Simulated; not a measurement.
# Geometry relaxation, with input and output: MoP (part 2 of 2)

Continued. System: MoP (slab, 12 atoms in the cell). Method: DFT PBEsol, scalar-relativistic, plane waves, PAW, no spin polarisation; cutoff 420 eV, 6×12×1 k-mesh, Gaussian smearing of 0.1 eV. The structure derives from an entry of the Crystallography Open Database. The input holds or restrains some coordinates. It belongs to a series of runs on one base structure; here: lower part held, upper part relaxed from the bulk's places.

Geometry of the input (Å; fractional positions):
```
6.4125  0.0000  0.0000
-1.6031  2.7767  0.0000
0.0000  0.0000  22.9353
P  0.1667  0.6667  0.3270
P  0.6667  0.6667  0.3270
Mo 0.0000  0.0000  0.3962
Mo 0.5000  0.0000  0.3962
P  0.1667  0.6667  0.4654
P  0.6667  0.6667  0.4654
Mo 0.0000  0.0000  0.5346
Mo 0.5000  0.0000  0.5346
P  0.1667  0.6667  0.6038
P  0.6667  0.6667  0.6038
Mo 0.0000  0.0000  0.6730
Mo 0.5000  0.0000  0.6730
```

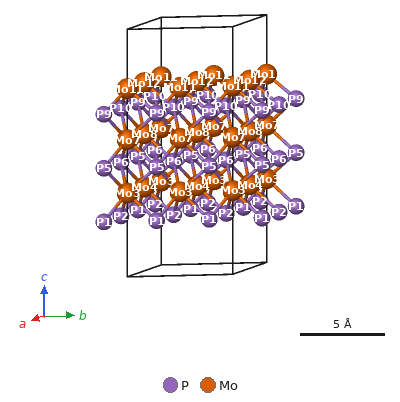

The geometry at step 3 of the log (ball-and-stick view of the 1 × 2 repeat of the cell, with the vacuum cut short, seen slightly off an axis; bonded neighbours outside the cell are drawn too; atoms are numbered from 1 in the order of the input).

```
WARN: The output density's exchange-correlation potential varies sharply where the density is thin. Do not read a vacuum level from v_tot or v_xc, or from such a field of the output density. On a cell that repeats whose density bears no net charge and no dipole along the vacuum's axis use v_es (v_loc + v_h of the components); under efield.dipole_correction with no amplitude use v_es + v_field, which holds any external_charges[].barrier, or the levels of the report's work_function block, which leave it out; under a non-zero efield.amplitude the vacuum is tilted and has no level; on a cell that repeats and bears such a dipole with no correction it is tilted too, and efield.dipole_correction with no amplitude gives each side of its ramp a level where efield: is served; in a cell that repeats whose density bears a net charge (total_charge, or a fill off its count) it is curved and has none; of a slab under crystal.periodic whose density bears no net charge use v_es, which has a level on each side, short of where the two are joined; of another it falls or rises all the way out and has none; of a slab beside external_charges read slab_vacuum_level instead, which it has where they leave it neutral. The grid or the basis barely resolves most such structure, and the values can differ between equally converged runs; as a rule a tighter scf.convergence.dr2_threshold does not remove it. Where the density itself ripples (under the LDA too) a higher basis.ecutwfc lessens it. The files hold the spikes' plane waves up to the density's cutoff. Files: v_tot_of_output_density and the like, and their columns of v_z.tsv (output.write_potential); v_xc_of_output_density and the like, and their columns of v_comp_z.tsv (output.write_potential_components). Measured: with its Gaussian average of σ = 0.25 Å subtracted twice, the exchange-correlation potential is over 0.1 eV at 329 of the grid points where the equally averaged density (valence and model cores) is under 1e-3 e/Å³, and 0.283 eV at the most among them, at an averaged density of 2.5e-8 e/Å³. The input density's (outcome.potential() and, of a run that writes arrays, v_tot and v_xc) is over 0.1 eV, so measured, at 1 points of its own thin density, 0.103 eV at the most. See output.write_potential in the manual, Limitations
SCF converged after 3 iterations
Free energy (F): -33827.341818 eV
Harris-Foulkes:  -33827.341818 eV  (|F-HF|=2.69e-8)
Internal energy: -33827.295784 eV  (E = F + TS)
E sigma→0 (E₀):  -33827.318801 eV
Entropy (-TS):   -0.046034 eV (-3.836 meV/atom)
Fermi energy:    4.289392 eV
Dipole field:    D = 0.063105 V/Å  (p = 0.142416 e·Å, saw-weighted, corrected)
Work function:   Φ+ = 4.2112 eV   Φ− = 5.6585 eV
Levels:          The Fermi level and band energies are counted from a zero that moves with the ramp; work functions are not
--- Per-component energies (eV) ---
  E_band       = -1801.778408
  E_kinetic    = 3086.040010
  E_local      = -94891.120318  (includes V_loc(G=0)·N_el)
  E_nonlocal   = 1073.317581
  E_hartree    = 45796.171368
  E_xc         = -1465.427057
  E_vxc        = -1741.431953  (∫ρ·V_xc dr)
  E_paw        = -22189.170551  (= ΣΔE_a)
  E_vpaw       = -918.277197  (= ΣTr[D̂ρ^β])
  E_aug_tail   = 0.000265  (compensation charges beyond the density's cutoff)
  E_efield     = 0.004494  (sawtooth field / dipole correction)
  E_vefield    = -2.673980  (∫n·V_field dr)
  E_ewald      = 34761.356051
  E_core_change = 1.532372  (= ΣΔE_core)
  E_smearing   = -0.046034  (= −TS)
  E_closure    = 0.000000  (closes the sum)
  Σ components = -33827.341818   (vs F -33827.341818, Δ=0.00e0)
--- Forces (eV/Å), atoms counted from 1 ---
  atom   1  P     -0.00000420    -0.00000242    -0.06680600
  atom   2  P     -0.00000420    -0.00000242    -0.06680600
  atom   3  Mo     0.00005054     0.00002918     0.04551322
  atom   4  Mo     0.00005054     0.00002918     0.04551322
  atom   5  P      0.00000159     0.00000092     0.01774419
  atom   6  P      0.00000159     0.00000092     0.01774419
  atom   7  Mo    -0.00000585    -0.00000338     0.00664060
  atom   8  Mo    -0.00000585    -0.00000338     0.00664060
  atom   9  P     -0.00003186    -0.00001839    -0.00680699
  atom  10  P     -0.00003186    -0.00001839    -0.00680699
  atom  11  Mo    -0.00001070    -0.00000618     0.00372420
  atom  12  Mo    -0.00001070    -0.00000618     0.00372420
  max |Σ_I F_I| component: 1.85e-5 eV/Å
--- Band table (eV; the first three rows and the last of 25) ---
  k-point 0: bands = ["-56.8021", "-56.7679", "-56.5241", "-56.5238", "-56.4910", "-56.4898", "-31.1803", "-31.1083", "-31.1063", "-30.8553", "-30.8512", "-30.8391", "-30.7992", "-30.7582", "-30.7571", "-30.7571", "-30.7376", "-30.6772", "-30.5907", "-30.5091", "-30.5091", "-30.5036", "-30.4242", "-30.4242", "-9.1033", "-8.0182", "-6.7530", "-6.6877", "-6.5665", "-5.0111", "-2.6860", "-2.5880", "-1.9816", "-1.3618", "-0.8362", "-0.0383", "0.2389", "0.3099", "0.3123", "0.8125", "1.2136", "1.2136", "1.4292", "1.5809", "1.5809", "1.9178", "2.4477", "2.4477", "2.8293", "3.0215", "3.0215", "3.2231", "3.5476", "3.7181", "3.7181", "3.8500", "4.0190", "4.4107", "4.6744", "4.7690", "4.7690", "5.1679", "5.4881", "5.7662", "5.9150", "6.2660", "6.3014", "6.5337", "6.7836"]
  k-point 1: bands = ["-56.7999", "-56.7679", "-56.5218", "-56.5215", "-56.4910", "-56.4898", "-31.1755", "-31.1084", "-31.0935", "-30.8524", "-30.8479", "-30.8427", "-30.7993", "-30.7809", "-30.7626", "-30.7459", "-30.7335", "-30.6772", "-30.6038", "-30.5329", "-30.5163", "-30.5146", "-30.4470", "-30.4295", "-8.9842", "-7.9354", "-6.7692", "-6.6794", "-6.4962", "-5.0091", "-2.5390", "-2.4599", "-1.9148", "-1.2964", "-0.7448", "-0.1895", "0.1728", "0.2505", "0.4892", "0.6516", "0.9977", "1.2692", "1.3211", "1.5004", "1.5298", "2.0733", "2.2699", "2.5223", "2.7806", "2.7828", "3.0107", "3.0532", "3.1019", "3.6984", "3.8002", "3.8666", "4.0930", "4.2475", "4.2904", "4.7295", "5.0251", "5.3247", "5.5310", "5.7953", "6.2469", "6.2729", "6.4400", "6.4902", "6.7922"]
  k-point 2: bands = ["-56.7936", "-56.7679", "-56.5158", "-56.5154", "-56.4910", "-56.4898", "-31.1625", "-31.1084", "-31.0626", "-30.8845", "-30.8493", "-30.8354", "-30.8120", "-30.7994", "-30.7777", "-30.7226", "-30.7160", "-30.6772", "-30.6356", "-30.5975", "-30.5471", "-30.5297", "-30.5089", "-30.4442", "-8.6425", "-7.7063", "-6.8004", "-6.6629", "-6.2897", "-5.0040", "-2.1700", "-2.1205", "-1.8071", "-1.1471", "-0.5483", "-0.3274", "-0.0882", "0.0108", "0.1123", "0.6270", "0.7629", "0.9604", "1.2066", "1.5276", "1.6406", "1.8375", "2.2769", "2.3836", "2.5875", "2.6918", "2.7156", "2.8629", "3.3858", "3.4112", "3.4452", "3.6015", "3.7763", "4.3435", "4.6556", "4.6620", "4.6656", "5.5405", "5.7957", "5.8743", "6.2671", "6.3938", "6.7446", "6.8082", "6.8571"]
  k-point 24: bands = ["-56.7679", "-56.7679", "-56.4910", "-56.4910", "-56.4898", "-56.4898", "-31.1084", "-31.1084", "-31.0418", "-31.0418", "-30.9058", "-30.9058", "-30.7995", "-30.7995", "-30.7913", "-30.7913", "-30.6960", "-30.6960", "-30.6772", "-30.6772", "-30.6568", "-30.6568", "-30.5675", "-30.5675", "-6.8155", "-6.8155", "-6.6547", "-6.6547", "-5.0008", "-5.0008", "-1.9022", "-1.9022", "-1.7733", "-1.7733", "-1.0897", "-1.0897", "-0.3581", "-0.3581", "-0.1390", "-0.1390", "-0.0638", "-0.0638", "0.8045", "0.8045", "1.6805", "1.6805", "2.5839", "2.5839", "2.7631", "2.7631", "2.8426", "2.8426", "3.0761", "3.0761", "3.3618", "3.3618", "4.4731", "4.4731", "5.5014", "5.5014", "5.8117", "5.8117", "6.2530", "6.2530", "6.3914", "6.3914", "6.8122", "6.8122", "6.9298"]
--- Relaxed structure (5 steps of the walk, 5 accepted, 0 SCFs on fresh bases) ---
  F+E_penalty+E_count = -33827.34181770 eV   max|allowed force component| = 1.774e-2 eV/Å
  atoms:
    - { symbol: P, position: [0.16666666670000002, 0.6666666667000001, 0.32700630290000005] }
    - { symbol: P, position: [0.6666666667000001, 0.6666666667000001, 0.32700630290000005] }
    - { symbol: Mo, position: [0.0, 0.0, 0.3962037817] }
    - { symbol: Mo, position: [0.5, 0.0, 0.3962037817] }
    - { symbol: P, position: [0.16666829446400291, 0.666668294464003, 0.4673275196489784] }
    - { symbol: P, position: [0.6666682944640029, 0.6666682944640029, 0.4673275196489784] }
    - { symbol: Mo, position: [3.062685180096826e-6, 3.062685180096826e-6, 0.5356926454270753] }
    - { symbol: Mo, position: [0.5000030626851801, 3.0626851800968264e-6, 0.5356926454270753] }
    - { symbol: P, position: [0.16667169339439114, 0.6666716933943913, 0.6082273048671043] }
    - { symbol: P, position: [0.6666716933943911, 0.6666716933943913, 0.6082273048671043] }
    - { symbol: Mo, position: [5.081378576845698e-6, 5.0813785768456976e-6, 0.6691079457627465] }
    - { symbol: Mo, position: [0.5000050813785769, 5.0813785768456976e-6, 0.6691079457627465] }
```

Trajectory as extended XYZ (Å, eV, eV/Å), 5 frames, from step=1 to step=5:
```
12
Lattice="6.4125 0.0000 0.0000 -1.6031 2.7767 0.0000 0.0000 0.0000 22.9353" Properties=species:S:1:pos:R:3:forces:R:3 step=1 energy=-33826.88289
P     0.0000    1.8511    7.5000    0.0000   0.0000  -0.1678
P     3.2062    1.8511    7.5000    0.0000   0.0000  -0.1678
Mo    0.0000    0.0000    9.0871    0.0000   0.0000  -0.1891
Mo    3.2062    0.0000    9.0871    0.0000   0.0000  -0.1891
P     0.0000    1.8511   10.6741    0.0000   0.0000   0.3248
P     3.2062    1.8511   10.6741    0.0000   0.0000   0.3248
Mo    0.0000    0.0000   12.2612    0.0000   0.0000  -0.1252
Mo    3.2062    0.0000   12.2612    0.0000   0.0000  -0.1252
P     0.0000    1.8511   13.8483    0.0000   0.0000   2.2217
P     3.2062    1.8511   13.8483    0.0000   0.0000   2.2217
Mo    0.0000    0.0000   15.4353    0.0000   0.0000  -2.0647
Mo    3.2062    0.0000   15.4353    0.0000   0.0000  -2.0647
12
Lattice="6.4125 0.0000 0.0000 -1.6031 2.7767 0.0000 0.0000 0.0000 22.9353" Properties=species:S:1:pos:R:3:forces:R:3 step=2 energy=-33827.30146
P     0.0000    1.8511    7.5000    0.0000   0.0000  -0.0823
P     3.2062    1.8511    7.5000    0.0000   0.0000  -0.0823
Mo    0.0000    0.0000    9.0871    0.0000   0.0000   0.0024
Mo    3.2062    0.0000    9.0871    0.0000   0.0000   0.0024
P     0.0000    1.8511   10.7056    0.0000   0.0000   0.1981
P     3.2062    1.8511   10.7056    0.0000   0.0000   0.1981
Mo    0.0000    0.0000   12.2954    0.0000   0.0000  -0.7601
Mo    3.2062    0.0000   12.2954    0.0000   0.0000  -0.7601
P     0.0000    1.8511   13.8989    0.0000   0.0000   0.5185
P     3.2062    1.8511   13.8989    0.0000   0.0000   0.5185
Mo    0.0000    0.0000   15.3033    0.0000   0.0000   0.1251
Mo    3.2062    0.0000   15.3033    0.0000   0.0000   0.1251
12
Lattice="6.4125 0.0000 0.0000 -1.6031 2.7767 0.0000 0.0000 0.0000 22.9353" Properties=species:S:1:pos:R:3:forces:R:3 step=3 energy=-33827.34071
P     0.0000    1.8511    7.5000    0.0000   0.0000  -0.0787
P     3.2062    1.8511    7.5000    0.0000   0.0000  -0.0787
Mo    0.0000    0.0000    9.0871    0.0000   0.0000   0.0526
Mo    3.2062    0.0000    9.0871    0.0000   0.0000   0.0526
P     0.0000    1.8511   10.7152    0.0000   0.0000   0.1295
P     3.2062    1.8511   10.7152    0.0000   0.0000   0.1295
Mo    0.0000    0.0000   12.2924    0.0000   0.0000  -0.0789
Mo    3.2062    0.0000   12.2924    0.0000   0.0000  -0.0789
P     0.0000    1.8511   13.9564    0.0000   0.0000  -0.0231
P     3.2063    1.8511   13.9564    0.0000   0.0000  -0.0231
Mo    0.0000    0.0000   15.3530    0.0000   0.0000  -0.0022
Mo    3.2063    0.0000   15.3530    0.0000   0.0000  -0.0022
12
Lattice="6.4125 0.0000 0.0000 -1.6031 2.7767 0.0000 0.0000 0.0000 22.9353" Properties=species:S:1:pos:R:3:forces:R:3 step=4 energy=-33827.34182
P     0.0000    1.8511    7.5000    0.0000   0.0000  -0.0668
P     3.2062    1.8511    7.5000    0.0000   0.0000  -0.0668
Mo    0.0000    0.0000    9.0871    0.0001   0.0000   0.0455
Mo    3.2062    0.0000    9.0871    0.0001   0.0000   0.0455
P     0.0000    1.8511   10.7183    0.0000   0.0000   0.0180
P     3.2062    1.8511   10.7183    0.0000   0.0000   0.0180
Mo    0.0000    0.0000   12.2863    0.0000   0.0000   0.0065
Mo    3.2062    0.0000   12.2863    0.0000   0.0000   0.0065
P     0.0000    1.8511   13.9499    0.0000   0.0000  -0.0069
P     3.2063    1.8511   13.9499    0.0000   0.0000  -0.0069
Mo    0.0000    0.0000   15.3462    0.0000   0.0000   0.0037
Mo    3.2063    0.0000   15.3462    0.0000   0.0000   0.0037
12
Lattice="6.4125 0.0000 0.0000 -1.6031 2.7767 0.0000 0.0000 0.0000 22.9353" Properties=species:S:1:pos:R:3:forces:R:3 step=5 energy=-33827.34182
P     0.0000    1.8511    7.5000    0.0000   0.0000  -0.0668
P     3.2062    1.8511    7.5000    0.0000   0.0000  -0.0668
Mo    0.0000    0.0000    9.0871    0.0001   0.0000   0.0455
Mo    3.2062    0.0000    9.0871    0.0001   0.0000   0.0455
P     0.0000    1.8511   10.7183    0.0000   0.0000   0.0177
P     3.2062    1.8511   10.7183    0.0000   0.0000   0.0177
Mo    0.0000    0.0000   12.2863    0.0000   0.0000   0.0066
Mo    3.2062    0.0000   12.2863    0.0000   0.0000   0.0066
P     0.0000    1.8511   13.9499    0.0000   0.0000  -0.0068
P     3.2063    1.8511   13.9499    0.0000   0.0000  -0.0068
Mo    0.0000    0.0000   15.3462    0.0000   0.0000   0.0037
Mo    3.2063    0.0000   15.3462    0.0000   0.0000   0.0037
```

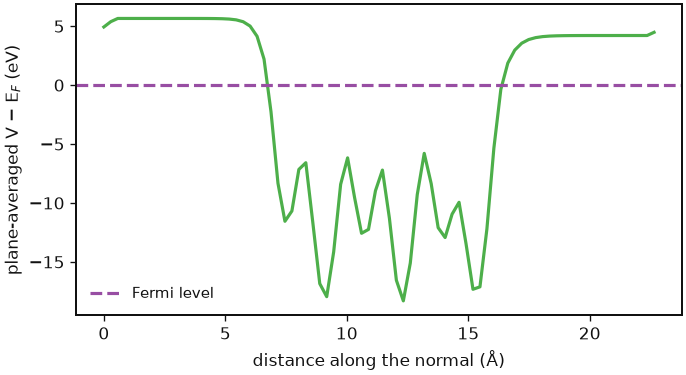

Plane average of the electrostatic potential energy of an electron across the cell, from the Fermi level. The vacuum level lies 4.21 eV above the Fermi level on the upper side and 5.66 eV on the lower.

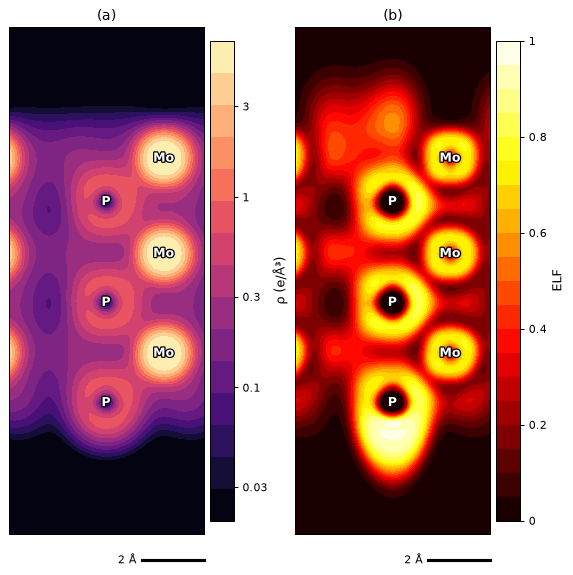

(a) valence pseudo-density; (b) ELF on the (11̄0) plane of the calculation cell, a cut from vacuum to vacuum. Mo–P (2.32 Å): the density is about 0.69 e/Å³ at the midpoint; the ELF is about 0.45 at the midpoint. Mo–P (2.43 Å): ρ is about 0.57 e/Å³ halfway; the ELF is about 0.45 at the midpoint. Mo–P (2.47 Å): ρ is about 0.5 e/Å³ halfway; the ELF is about 0.40 at the midpoint. The density dies away to nearly zero in the vacuum. The strong features right at Mo lie inside the PAW spheres (semicore, d or f shells) and say nothing about bonding. In a PAW calculation such maps are meaningful between the atoms, not at the nuclei.

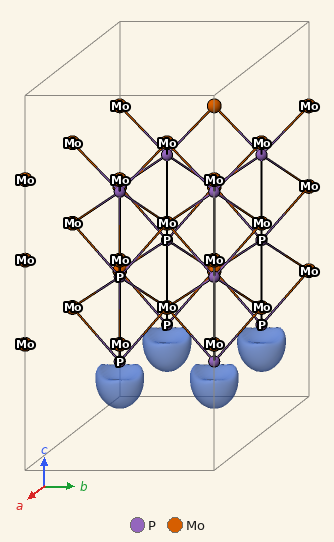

Isosurface of the ELF at 0.85 (blue), seen at an oblique angle. Only the valence region is drawn (cores and ρ < 0.01 e/Å³ removed). Sticks mark near contacts. Along the contacts the grid gives the following. Mo–P (2.32 Å): the ELF is about 0.45 at the midpoint. Mo–P (2.43 Å): the ELF is about 0.45 at the midpoint.

Key numbers:

| quantity | value |
| --- | --- |
| outcome | converged under the restraints of the input |
| electrons treated | 114 |
| free energy | −33827.3418 eV |
| work function, top face | 4.21 eV |
| work function, bottom face | 5.66 eV |
| Fermi energy | 4.289 eV |
| gap on the k-point mesh | none (metallic) |
| final volume | 408.37 Å³ |
| work function (upper face) | 4.21 eV |
| largest force (length of the vector) at the end, held atoms and coordinates included | 0.067 eV/Å |
| wall time | 84 s (CPU time 5.5 min) |
| peak memory | 1.2 GiB |

Warnings of the run: the exchange-correlation potential is rough where the density is thin.

Hardware: 4 threads of Arm Neoverse V2. The host was shared, and the program was a development build.
